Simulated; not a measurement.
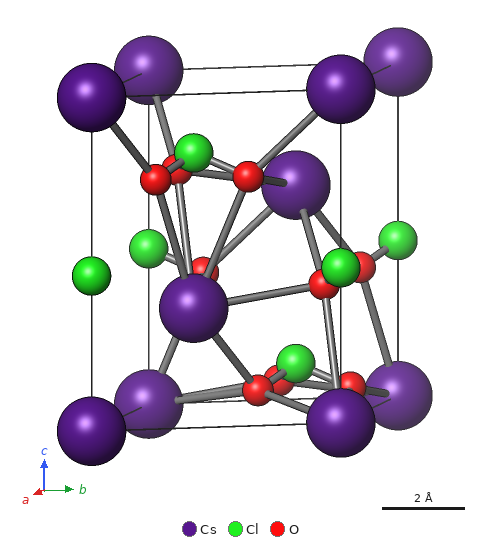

Shown here is a ball-and-stick view of the crystal, taken slightly off an axis. Atoms at the boundary of the conventional unit cell (the box) are drawn once for each face, edge or corner they touch.

The lattice constants are a = 6.42 Å, b = 6.42 Å, c = 8.25 Å, α = 90.00°, β = 90.00°, γ = 120.00°.

The composition is CsClO3.

> What kind of lattice is this?

Rhombohedral (trigonal R) lattice; the crystal system is trigonal.

> Which space group does it belong to?

R3m (No. 160), with Cs on 3a, Cl on 3a and O on 9b.

It goes back to a measured structure from the Crystallography Open Database. Earlier steps of the study may have refined or changed the cell and positions. It was run through an electronic-structure code as a DFT input.

At this level of theory the cell isn't at rest (force components up to 1.0 eV/Å), so its distances can differ from those at equilibrium, the more so the softer the solid.

Run time: the run behind this (5 atoms in its input) took 71 s of wall time on 2 threads of Intel Xeon Platinum 8488C (Sapphire Rapids), with a peak memory of 1.8 GiB. The host was shared, and the program was a development build.
